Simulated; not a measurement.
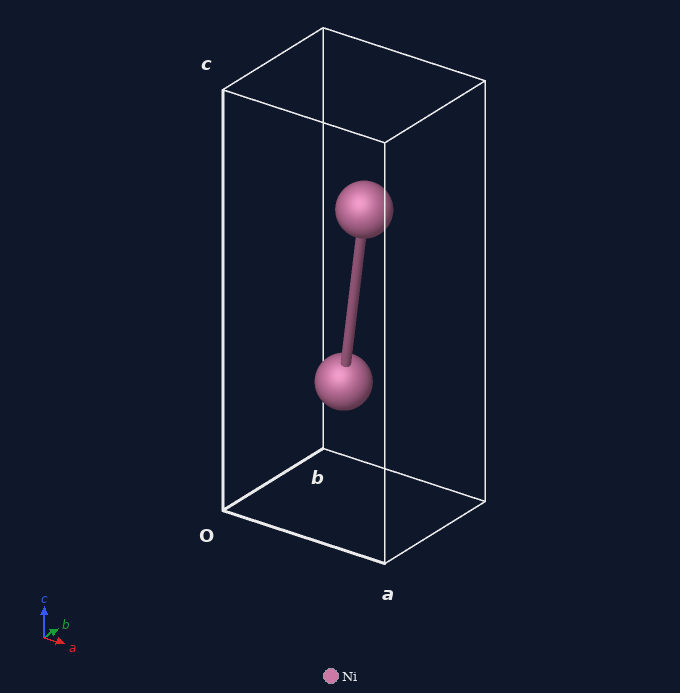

For Ni, the geometry relaxed with DFT PBEsol, scalar-relativistic, plane waves, PAW: one unit cell is drawn above. The drawing is computed from the coordinates (standard cell, symmetry found to 0.002 Å).

```
Ni
1.0
     2.44655    0.00000    0.00000
    -1.22327    2.11877    0.00000
     0.00000    0.00000    4.01735
Ni
2
Direct
  0.33333 0.66667 0.25000
  0.66667 0.33333 0.75000
```

What is its point group?

6/mmm (D6h), order 24, hexagonal system: one sixfold axis, six twofold axes, seven mirror planes, an inversion centre.

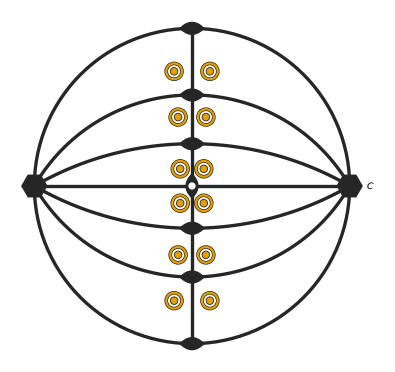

Stereographic projection: filled dots lie in the upper hemisphere, open rings in the lower; heavy lines are mirror planes (a heavy rim: a mirror in the plane of the page); lens, triangle, square and hexagon are 2-, 3-, 4- and 6-fold axes, a lens in an open square is −4, a triangle in an open hexagon −6; thin dashed diameters join the ends of axes that lie in the page; a small open circle marks inversion. The poles are one general form. The a axis points at the viewer.

What does this class allow?

Class 6/mmm is centrosymmetric, so neither piezoelectric nor pyroelectric; it is not chiral. Its Laue class is 6/mmm.

Run time: the PBEsol cell relaxation behind this (2 atoms in its input) took 60 s of wall time on 2 threads (processor not recorded). The program was a development build.
